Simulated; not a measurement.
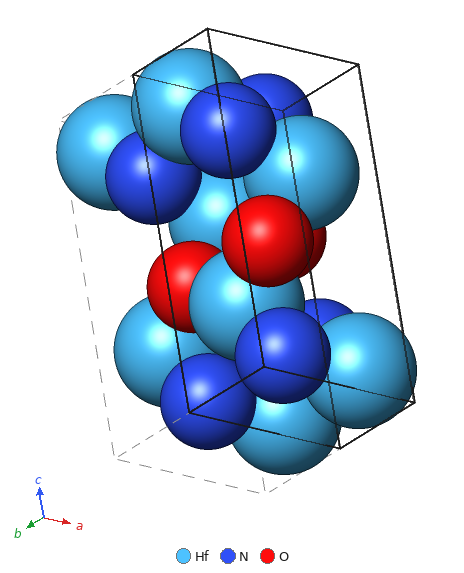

Structure drawing (space-filling), viewed from a general direction. A 1×2×1 array of cells is drawn; the conventional unit cell has the solid edges. Cell: a = 4.258 Å, b = 3.402 Å, c = 8.577 Å, α = 90.00°, β = 100.67°, γ = 90.00°.

- The stoichiometry is Hf2N2O.
- Space group P2_1/m (No. 11), lattice primitive monoclinic.
- In the cell are 4 Hf, 4 N, 2 O, which makes 2 formula units.
- The O atoms are each bonded to three Hf in a trigonal pyramidal arrangement at about 2.0 to 2.2 Å. Hf takes two kinds of site: 2e with six N in a distorted octahedral arrangement at about 2.1 to 2.4 Å; 2e with four N and three O (about 2.2 to 2.6 Å to N, 2.0 to 2.2 Å to O). N takes two kinds of site: 2e with four Hf at about 2.1 to 2.3 Å; 2e with six Hf in a distorted octahedral arrangement at about 2.1 to 2.6 Å. Some metal-metal contacts may not be counted.

Provenance: a structure listed in the Materials Project. Atoms and cell were optimised with the program, DFT PBEsol, scalar-relativistic, plane waves, PAW.

Timing: a run of the PBEsol cell relaxation behind this (10 atoms in its input) took 5.4 min on 2 threads of Intel Xeon Platinum 8488C (Sapphire Rapids), with a peak memory of 0.85 GiB. The host was shared, so the time is rough. The program was a development build.
